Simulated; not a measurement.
# Run report: GaSb, single-point calculation

The run: single-point calculation of GaSb (slab, 8 atoms in the cell). Method and program: DFT LDA, scalar-relativistic, plane waves, PAW, no spin polarisation.

The structure derives from a Materials Project entry. It belongs to a series of runs on one base structure; here: functional: lda. Figures and captions count atoms from 1; the log counts them from 0 in places.

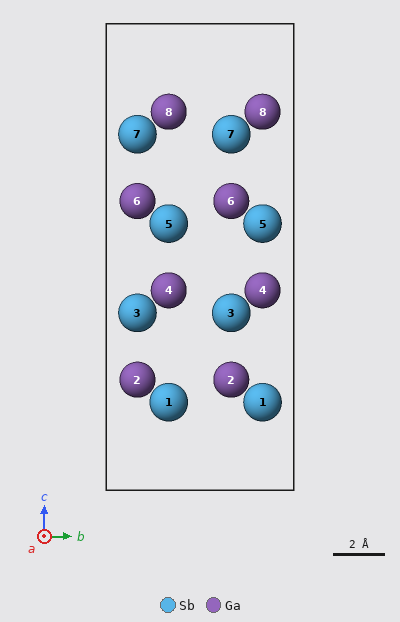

*The input geometry (spheres-only view of the 1 × 2 repeat of the cell, with the vacuum cut short, along the a axis; atoms are numbered from 1 in the order of the input).*

Key numbers

| quantity | value |
| --- | --- |
| outcome | converged |
| electrons treated | 112 |
| free energy | −40170.0854 eV |
| work function, top face | 4.04 eV |
| work function, bottom face | 5.50 eV |
| Fermi energy | 1.662 eV |
| gap on the k-point mesh | none (metallic) |
| work function (upper face) | 4.04 eV |
| largest force (length of the vector) | 0.494 eV/Å |
| hardware | 1 thread of Intel Xeon (Sapphire Rapids), 32 GiB of memory available, shared host |
| wall time | 42 s |
| peak memory | 0.7 GiB |

Notes

The program warns: the exchange-correlation potential is rough where the density is thin.

The input
```yaml
crystal:
  lattice:
    - [4.3051095145, 0.0, 0.0]
    - [-2.1525547573, 3.7283342056, 0.0]
    - [0.0, 0.0, 26.5467764548]
  atoms:
    - { symbol: Sb, position: [0.3333333333, 0.6666666667, 0.2825201776] }
    - { symbol: Ga, position: [0.6666666667, 0.3333333333, 0.3162523742] }
    - { symbol: Sb, position: [0.6666666667, 0.3333333333, 0.4162626604] }
    - { symbol: Ga, position: [0.3333333333, 0.6666666667, 0.4499948569] }
    - { symbol: Sb, position: [0.3333333333, 0.6666666667, 0.5500051431] }
    - { symbol: Ga, position: [0.6666666667, 0.3333333333, 0.5837373396] }
    - { symbol: Sb, position: [0.6666666667, 0.3333333333, 0.6837476258] }
    - { symbol: Ga, position: [0.3333333333, 0.6666666667, 0.7174798224] }
basis:
  ecutwfc: 420
kpoints:
  mp_grid: { grid: [9, 9, 1] }
hamiltonian:
  xc: lda
scf:
  occupations: { method: gaussian, width: 0.1 }
output:
  forces: true
  stress: true
  eigenvalues: true
  write_density: true
  write_potential: true
  elf: true
  volumetric_format: npy
efield:
  axis: 3
  dipole_correction: true
  ramp_width: 0.04
```

Command:
```bash
dft run input.yaml --threads 1 --pin off --max-ram 2560MiB --backend cpu --events-out ev --progress --plain --runs-dir out
```

Output
```
Engine: dft, x86_64-unknown-linux-gnu
Pseudopotentials: kind: paw
Pseudopotential: Sb, paw, valence charge 15, recommended cutoff 420 eV (normal), Sb.paw
Pseudopotential: Ga, paw, valence charge 13, recommended cutoff 420 eV (normal), Ga.paw
Functional definition: SPW92
  exchange = slater_x
  correlation = pw_c
Crystal: 8 atoms, lattice volume = 426.099 Å³
Basis set: ecut = 420 eV, 8291 PW (Γ)
Bands: 68, of which v1, the nominal top of the filled ones, is band 56 counted from 1 (55 counted from 0)
Symmetry: 6 space group operations
Space group: P3m1 (ITA 156), of the structure as read, at distance tolerance 7.5e-5 Å
k-points: 12 of 81 (time reversal used)
Non-local potential: Sb, projectors of the file, l = 0: 2, l = 1: 2, l = 2: 2, l = 3: 2
Non-local potential: Ga, projectors of the file, l = 0: 2, l = 1: 2, l = 2: 3, l = 3: 1
PAW form: soft (Blöchl's): semilocal exchange-correlation on the pseudo side does not see the compensation charge
PAW frozen core: Sb, regenerated for the run's functional, and the local potential with it (the file was generated under x = pbe(κ = 0.804, μ = 0.2195149727645171), c = pbe(β = 0.06672455060314922))
PAW frozen core: Ga, regenerated for the run's functional, and the local potential with it (the file was generated under x = pbe(κ = 0.804, μ = 0.2195149727645171), c = pbe(β = 0.06672455060314922))
PAW one-centre angular grid: Sb, 590 points (default); XC on 64 Gauss nodes
PAW one-centre angular grid: Ga, 590 points (default); XC on 64 Gauss nodes
Initial density: superposition of atomic densities (neutral atoms: chi_scale 0, normalization atom), corrected by the library's trained network
Initial wavefunctions: pseudopotential atomic-orbital guess
Functional: x = slater, c = lda
SCF iter   1: F=—  HF=-40170.114642 eV  |F-HF|=—  |Δ(HF+E_count)|=         —  Δρ=4.77e-3  dr2=9.14e-1  ethr=1.77e-3  p=0.127 e·Å  D=5.38e-2 V/Å  ΔV_dip=-1.43 eV  dr2_dipole=7.13e-1  V_vac-E_F(+/−)=4.16/5.59 eV  ⟨swp⟩=7.2  Hψ=3460  notcnv=0  defer=8
efield: sawtooth ramp at fractional position 0.9800 (placed from the atoms, in the widest stretch of the axis that holds none; the zero of the levels goes with the place), width 0.0400; the density the first Hamiltonian is built on has a dipole p = 0.127 e·Å; the dipole correction subtracts the counter field D = 5.38e-2 V/Å, which shifts the + side's vacuum level by -1.43 eV against the − side's; the planar-averaged density in the ramp window peaks in size at 6.7e-5 e/Å³
preconditioner: auto → LDOS  [insulator: Δε(μ)=0.102 eV  Ē_g=13.580 eV  σ=0.100 eV  W_gap=0.50  n_scr=84 (ndim 8)  ℏωp=15.3 eV  f_vac=0.452  D(μ)=4.39/eV (n_scr^D=10)  ε∞_Penn≈2.3  β→1.0]
SCF iter   2: F=—  HF=-40170.092699 eV  |F-HF|=—  |Δ(HF+E_count)|=   2.19e-2  Δρ=1.87e-3  dr2=1.35e-1  ethr=8.16e-4  p=0.137 e·Å  D=5.84e-2 V/Å  ΔV_dip=-1.55 eV  dr2_dipole=1.21e-1  V_vac-E_F(+/−)=4.03/5.58 eV  ⟨swp⟩=2.0  Hψ=1020  notcnv=0  defer=66
SCF iter   3: F=—  HF=-40170.086261 eV  |F-HF|=—  |Δ(HF+E_count)|=   6.44e-3  Δρ=6.69e-4  dr2=2.58e-3  ethr=1.20e-4  p=0.133 e·Å  D=5.65e-2 V/Å  ΔV_dip=-1.50 eV  dr2_dipole=1.01e-3  V_vac-E_F(+/−)=4.04/5.54 eV  ⟨swp⟩=2.0  Hψ=999  notcnv=0  defer=66
SCF iter   4: F=—  HF=-40170.085976 eV  |F-HF|=—  |Δ(HF+E_count)|=   2.84e-4  Δρ=3.57e-4  dr2=1.72e-3  ethr=2.31e-6  p=0.132 e·Å  D=5.62e-2 V/Å  ΔV_dip=-1.49 eV  dr2_dipole=1.12e-3  V_vac-E_F(+/−)=4.04/5.53 eV  ⟨swp⟩=2.0  Hψ=1181  notcnv=0  defer=66
SCF iter   5: F=—  HF=-40170.085669 eV  |F-HF|=—  |Δ(HF+E_count)|=   3.08e-4  Δρ=1.64e-4  dr2=4.59e-4  ethr=1.53e-6  p=0.132 e·Å  D=5.60e-2 V/Å  ΔV_dip=-1.49 eV  dr2_dipole=3.00e-4  V_vac-E_F(+/−)=4.04/5.52 eV  ⟨swp⟩=2.0  Hψ=1044  notcnv=0  defer=66
SCF iter   6: F=—  HF=-40170.085624 eV  |F-HF|=—  |Δ(HF+E_count)|=   4.49e-5  Δρ=7.36e-5  dr2=1.84e-4  ethr=4.10e-7  p=0.131 e·Å  D=5.57e-2 V/Å  ΔV_dip=-1.48 eV  dr2_dipole=1.60e-4  V_vac-E_F(+/−)=4.04/5.51 eV  ⟨swp⟩=2.0  Hψ=785  notcnv=0  defer=66
SCF iter   7: F=—  HF=-40170.085610 eV  |F-HF|=—  |Δ(HF+E_count)|=   1.38e-5  Δρ=3.28e-5  dr2=1.13e-5  ethr=1.64e-7  p=0.131 e·Å  D=5.55e-2 V/Å  ΔV_dip=-1.47 eV  dr2_dipole=2.25e-6  V_vac-E_F(+/−)=4.03/5.51 eV  ⟨swp⟩=2.4  Hψ=984  notcnv=0  defer=66
SCF iter   8: F=—  HF=-40170.085424 eV  |F-HF|=—  |Δ(HF+E_count)|=   1.86e-4  Δρ=1.41e-5  dr2=2.15e-6  ethr=1.01e-8  p=0.130 e·Å  D=5.54e-2 V/Å  ΔV_dip=-1.47 eV  dr2_dipole=5.01e-7  V_vac-E_F(+/−)=4.03/5.51 eV  ⟨swp⟩=2.0  Hψ=1206  notcnv=0  defer=60
SCF iter   9: F=—  HF=-40170.085423 eV  |F-HF|=—  |Δ(HF+E_count)|=   3.88e-7  Δρ=5.37e-6  dr2=5.24e-7  ethr=1.92e-9  p=0.130 e·Å  D=5.53e-2 V/Å  ΔV_dip=-1.47 eV  dr2_dipole=1.63e-8  V_vac-E_F(+/−)=4.04/5.50 eV  ⟨swp⟩=2.0  Hψ=1187  notcnv=0  defer=60
SCF iter  10: F=-40170.085423 eV  HF=-40170.085423 eV  |F-HF|=8.96e-9  |Δ(HF+E_count)|=   2.24e-8  Δρ=1.88e-6  dr2=3.76e-8  ethr=8.93e-11  p=0.130 e·Å  D=5.53e-2 V/Å  ΔV_dip=-1.47 eV  dr2_dipole=4.25e-11  V_vac-E_F(+/−)=4.04/5.50 eV  ⟨swp⟩=17.8  Hψ=7008  notcnv=0
SCF 1 converged in 10 iterations: F = -40170.085423 eV  dr2 = 3.76e-8
  greatest PAW one-centre occupation: 0.998 electrons in one spin orbital (limit 2), on the Sb atom at site 6 (counted from 0), in its partial waves of l = 2
```

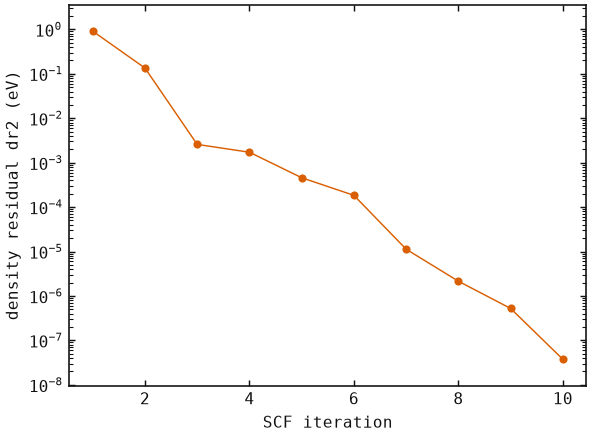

*Convergence of the self-consistent field: density residual dr2 against the SCF iteration.*

The residual falls at every step.

```
WARN: The output density's exchange-correlation potential varies sharply where the density is thin. Do not read a vacuum level from v_tot or v_xc, or from such a field of the output density. On a cell that repeats whose density bears no net charge and no dipole along the vacuum's axis use v_es (v_loc + v_h of the components); under efield.dipole_correction with no amplitude use v_es + v_field, which holds any external_charges[].barrier, or the levels of the report's work_function block, which leave it out; under a non-zero efield.amplitude the vacuum is tilted and has no level; on a cell that repeats and bears such a dipole with no correction it is tilted too, and efield.dipole_correction with no amplitude gives each side of its ramp a level where efield: is served; in a cell that repeats whose density bears a net charge (total_charge, or a fill off its count) it is curved and has none; of a slab under crystal.periodic whose density bears no net charge use v_es, which has a level on each side, short of where the two are joined; of another it falls or rises all the way out and has none; of a slab beside external_charges read slab_vacuum_level instead, which it has where they leave it neutral. The grid or the basis barely resolves most such structure, and the values can differ between equally converged runs; as a rule a tighter scf.convergence.dr2_threshold does not remove it. Where the density itself ripples (under the LDA too) a higher basis.ecutwfc lessens it. The files hold the spikes' plane waves up to the density's cutoff. Files: v_tot_of_output_density and the like, and their columns of v_z.tsv (output.write_potential); v_xc_of_output_density and the like, and their columns of v_comp_z.tsv (output.write_potential_components). Measured: with its Gaussian average of σ = 0.25 Å subtracted twice, the exchange-correlation potential is over 0.1 eV at 55 of the grid points where the equally averaged density (valence and model cores) is under 1e-3 e/Å³, and 0.177 eV at the most among them, at an averaged density of 3.6e-6 e/Å³. The input density's (outcome.potential() and, of a run that writes arrays, v_tot and v_xc) is over 0.1 eV, so measured, at 55 points of its own thin density, 0.185 eV at the most. See output.write_potential in the manual, Limitations
SCF converged after 10 iterations
Free energy (F): -40170.085423 eV
Harris-Foulkes:  -40170.085423 eV  (|F-HF|=8.96e-9)
Internal energy: -40170.056725 eV  (E = F + TS)
E sigma→0 (E₀):  -40170.071074 eV
Entropy (-TS):   -0.028698 eV (-3.587 meV/atom)
Fermi energy:    1.662478 eV
Dipole field:    D = 0.055313 V/Å  (p = 0.130251 e·Å, saw-weighted, corrected)
Work function:   Φ+ = 4.0358 eV   Φ− = 5.5042 eV
Levels:          The Fermi level and band energies are counted from a zero that moves with the ramp; work functions are not
--- Per-component energies (eV) ---
  E_band       = -1699.247823
  E_kinetic    = 1297.041366
  E_local      = -86582.225238  (includes V_loc(G=0)·N_el)
  E_nonlocal   = 3169.358022
  E_hartree    = 42335.059391
  E_xc         = -825.013322
  E_vxc        = -621.272827  (∫ρ·V_xc dr)
  E_paw        = -25354.869502  (= ΣΔE_a)
  E_vpaw       = -3632.496375  (= ΣTr[D̂ρ^β])
  E_aug_tail   = -0.000504  (compensation charges beyond the density's cutoff)
  E_efield     = 0.003602  (sawtooth field / dipole correction)
  E_vefield    = 0.205333  (∫n·V_field dr)
  E_ewald      = 25781.440245
  E_core_change = 9.149214  (= ΣΔE_core)
  E_smearing   = -0.028698  (= −TS)
  E_closure    = -0.000000  (closes the sum)
  Σ components = -40170.085423   (vs F -40170.085423, Δ=0.00e0)
--- Forces (eV/Å), atoms counted from 1 ---
  atom   1  Sb     0.00000000     0.00000000     0.02496614
  atom   2  Ga     0.00000000     0.00000000    -0.08350397
  atom   3  Sb     0.00000000    -0.00000000     0.21415141
  atom   4  Ga     0.00000000     0.00000000    -0.05997631
  atom   5  Sb    -0.00000000     0.00000000     0.10234387
  atom   6  Ga    -0.00000000     0.00000000    -0.30847981
  atom   7  Sb     0.00000000     0.00000000     0.49417044
  atom   8  Ga    -0.00000000     0.00000000    -0.38370710
  max |Σ_I F_I| component: 3.53e-5 eV/Å
--- Stress (GPa, compression-positive) ---
       -0.991495      -0.000000      -0.000000
       -0.000000      -0.991495      -0.000000
       -0.000000      -0.000000      -0.184268
  P = ⅓ Tr σ = -0.7224 GPa (-7.224 kbar)
--- Band table (eV; the first three rows and the last of 12) ---
  k-point 0: bands = ["-27.2174", "-27.1926", "-27.1926", "-27.1691", "-27.1691", "-27.0506", "-27.0503", "-27.0503", "-27.0286", "-27.0286", "-26.8209", "-26.8209", "-26.8209", "-26.7984", "-26.7984", "-26.2651", "-26.2651", "-26.2158", "-26.2158", "-26.2084", "-13.5698", "-13.5529", "-13.5338", "-13.5338", "-13.5090", "-13.5090", "-13.4824", "-13.4824", "-13.4715", "-13.4715", "-13.2813", "-13.2436", "-13.2436", "-13.2061", "-13.2061", "-12.8361", "-12.7880", "-12.7880", "-12.7493", "-12.7493", "-9.7606", "-9.2642", "-8.7308", "-8.0385", "-4.1958", "-2.8631", "-1.2079", "0.6230", "0.6230", "0.6338", "1.0590", "1.0590", "1.4870", "1.4870", "1.9407", "2.1020", "2.1020", "2.3012", "2.5471", "3.0084", "3.3362", "4.5285", "4.5285", "5.1211", "5.1211", "5.4183", "5.6847", "5.6847"]
  k-point 1: bands = ["-27.2171", "-27.1928", "-27.1925", "-27.1692", "-27.1686", "-27.0507", "-27.0500", "-27.0499", "-27.0287", "-27.0284", "-26.8212", "-26.8205", "-26.8204", "-26.7985", "-26.7982", "-26.2652", "-26.2646", "-26.2160", "-26.2158", "-26.2081", "-13.5702", "-13.5520", "-13.5346", "-13.5339", "-13.5117", "-13.5082", "-13.4831", "-13.4807", "-13.4722", "-13.4706", "-13.2803", "-13.2460", "-13.2424", "-13.2067", "-13.2056", "-12.8346", "-12.7906", "-12.7872", "-12.7499", "-12.7484", "-9.6483", "-9.1546", "-8.6244", "-7.9291", "-4.1860", "-2.9085", "-1.4096", "-0.3908", "-0.1463", "0.1728", "0.3896", "0.8353", "0.8986", "1.2747", "1.6270", "1.8814", "2.3126", "2.8386", "3.2764", "3.7497", "3.9716", "4.4991", "4.8534", "4.9596", "5.4979", "5.4981", "5.6311", "5.9086"]
  k-point 2: bands = ["-27.2164", "-27.1933", "-27.1924", "-27.1692", "-27.1673", "-27.0512", "-27.0490", "-27.0488", "-27.0290", "-27.0280", "-26.8217", "-26.8194", "-26.8194", "-26.7988", "-26.7979", "-26.2653", "-26.2631", "-26.2165", "-26.2158", "-26.2072", "-13.5723", "-13.5494", "-13.5368", "-13.5340", "-13.5171", "-13.5066", "-13.4850", "-13.4763", "-13.4740", "-13.4679", "-13.2785", "-13.2511", "-13.2398", "-13.2083", "-13.2039", "-12.8312", "-12.7969", "-12.7856", "-12.7515", "-12.7458", "-9.3231", "-8.8392", "-8.3218", "-7.6152", "-4.2750", "-3.2506", "-2.2628", "-1.5325", "-1.4207", "-0.6945", "-0.0747", "0.2629", "0.3822", "0.8334", "1.4296", "1.6478", "1.8719", "3.0450", "3.3048", "3.8435", "4.1800", "5.0948", "5.2798", "5.4896", "5.9296", "6.0471", "6.3029", "6.4216"]
  k-point 11: bands = ["-27.2144", "-27.1938", "-27.1928", "-27.1670", "-27.1667", "-27.0496", "-27.0483", "-27.0475", "-27.0284", "-27.0284", "-26.8201", "-26.8188", "-26.8178", "-26.7982", "-26.7982", "-26.2632", "-26.2622", "-26.2168", "-26.2165", "-26.2052", "-13.5793", "-13.5441", "-13.5403", "-13.5378", "-13.5221", "-13.5068", "-13.4870", "-13.4745", "-13.4687", "-13.4633", "-13.2781", "-13.2567", "-13.2380", "-13.2086", "-13.2017", "-12.8194", "-12.8125", "-12.7859", "-12.7520", "-12.7415", "-7.8327", "-7.6895", "-7.4184", "-6.4997", "-4.9574", "-4.8699", "-4.5782", "-4.1401", "-2.3504", "-1.8635", "-1.3687", "-0.8531", "-0.7689", "-0.6597", "-0.0315", "1.3913", "1.8690", "3.7824", "3.9358", "4.5706", "5.1052", "5.1880", "6.4319", "6.4832", "6.7489", "7.1735", "7.6539", "7.7200"]
```

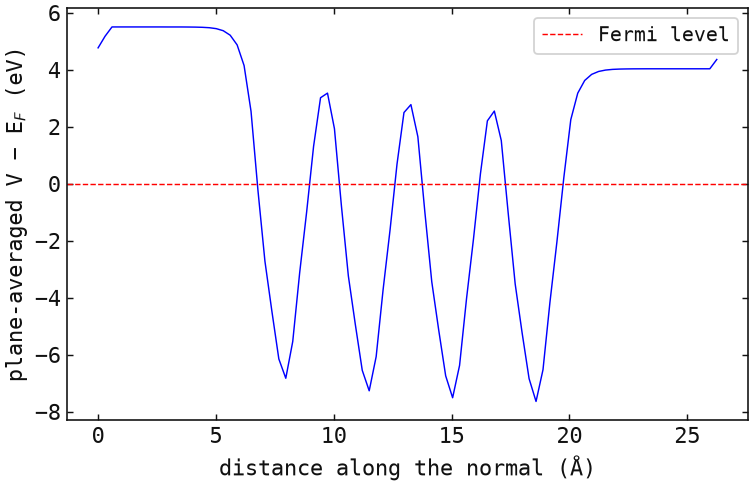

*Plane average of the electrostatic potential energy of an electron across the cell, from the Fermi level.*

The vacuum level lies 4.04 eV above the Fermi level on the upper side and 5.50 eV on the lower.

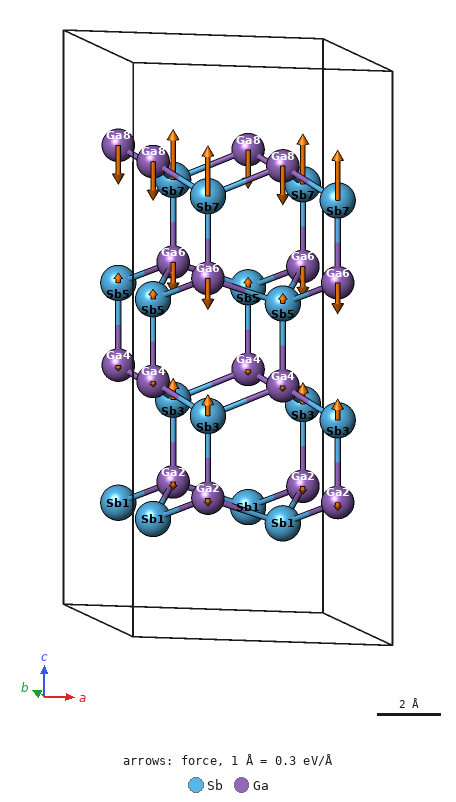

*Forces on the atoms as orange arrows (ball-and-stick view of the 2 × 2 repeat of the cell, with the vacuum cut short, seen slightly off an axis; atoms are numbered from 1 in the order of the input); the smallest are left out.*

The largest act on Sb7 (0.49 eV/Å); Ga8 (0.38 eV/Å); Ga6 (0.31 eV/Å); Sb3 (0.21 eV/Å). The geometry is not a stationary point of this energy.

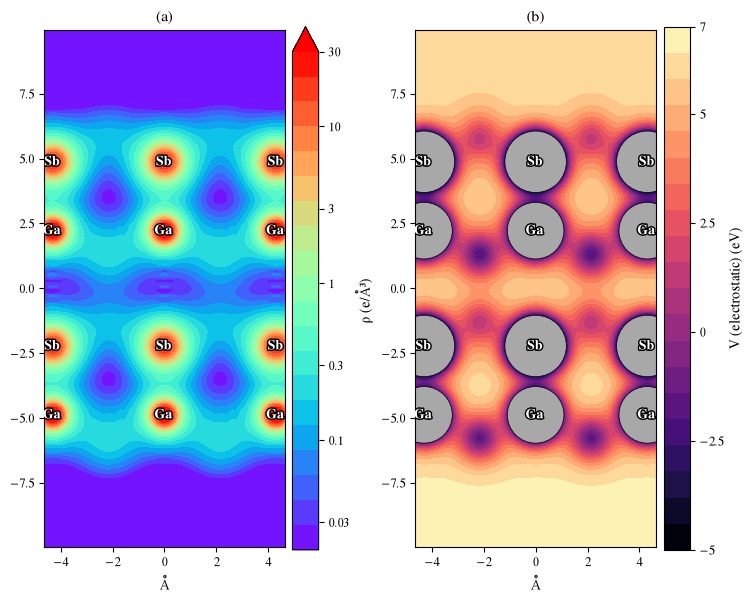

*(a) valence electron density; (b) electrostatic potential (local pseudopotential plus Hartree) felt by an electron on the (010) plane of the calculation cell, a cut from vacuum to vacuum. Grey discs, where drawn, cover atomic cores.*

Atoms in the plane: Ga and Sb. Ga–Sb (2.65 Å): the density is about 0.41 e/Å³ at the midpoint, with its minimum of 0.34 e/Å³ about 1.2 Å from Ga. The density dies away to nearly zero in the vacuum. In a PAW calculation such maps are meaningful between the atoms, not at the nuclei.

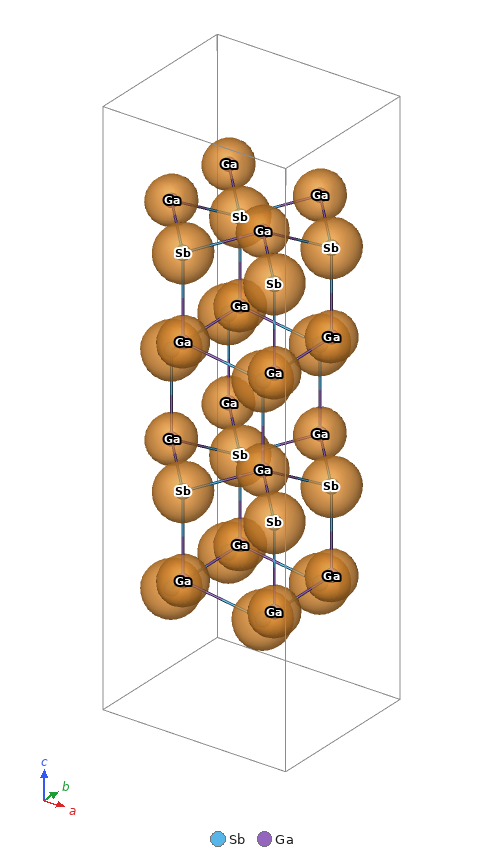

*Isosurface of the valence pseudo-density at 0.8 e/Å³ (orange), seen slightly off an axis. Sticks mark near contacts.*

At this value the density breaks into separate islands; it holds about 70 % of the electrons treated as valence (semicore included). It is pinched off along the Ga–Sb (2.64 Å) contacts. On the grid the lowest density along these lines, outside the cores, is 0.39 e/Å³ (Ga–Sb, 2.64 Å).
